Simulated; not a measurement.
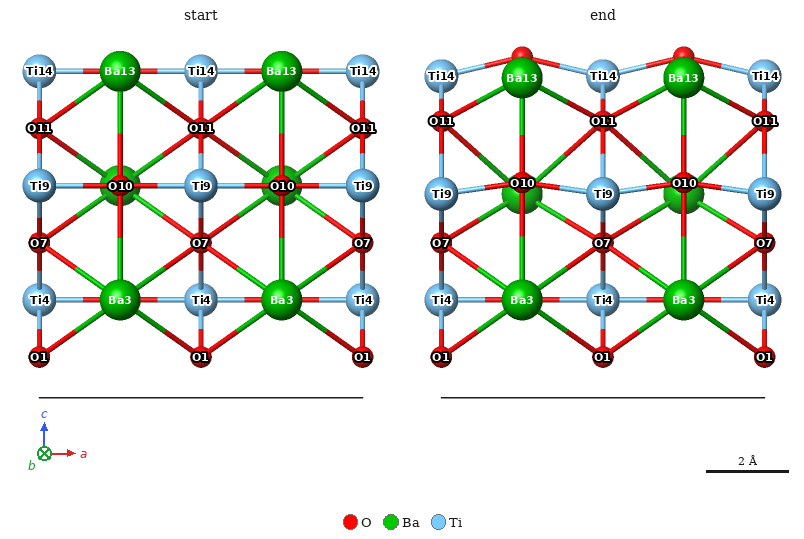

The structure of a slab of composition BaTiO$_{3}$ (cut from the Pm-3m phase) before (left) and after (right) a constrained relaxation, at one scale.

Style: ball-and-stick. Shown: the 2 × 1 repeat of the cell, outlined in the plane, without the vacuum (origin shifted), along the b axis.

Case: clean slab, lower half held. The slab is the (1 1 0) face of BaTiO3. 7 atoms are held fixed.

Method: DFT PBEsol, scalar-relativistic, plane waves, PAW. Set-up: plane-wave cutoff 420 eV; k-point mesh 7 × 5 × 1; occupations gaussian; smearing width 0.05 eV; no spin polarisation; dipole correction; atoms relaxed in a fixed cell; force threshold 0.03 eV/Å; at most 70 steps.

### Summarise the run.

The energy falls by 1.701 eV per cell of the calculation in 6 accepted moves (7 points after the start). The largest force component left free by the constraints goes from 3.9 to 0.028 eV/Å. 1 step only repeated the SCF at the same geometry. The largest move is that of an O atom, 0.35 Å along the normal (+c). By element the largest moves are O 0.35 Å, Ti 0.20 Å, Ba 0.20 Å. The lattice vectors keep their values. Some distances before and after: Ba–O 2.807 → 3.360 Å, O–Ti 1.985 → 2.260 Å, Ba–O 2.807 → 2.570 Å, Ba–O 2.807 → 3.020 Å. Bond angles that change, for instance: Ti–O–Ti 180.0° → 153.4°, O–Ti–O 180.0° → 153.4°, Ba–O–Ba 180.0° → 159.4°. The run took 5.7 min on 2 threads of Intel(R) Xeon(R) Platinum 8488C (Sapphire Rapids) (shared host), peak memory 1.1 GiB.
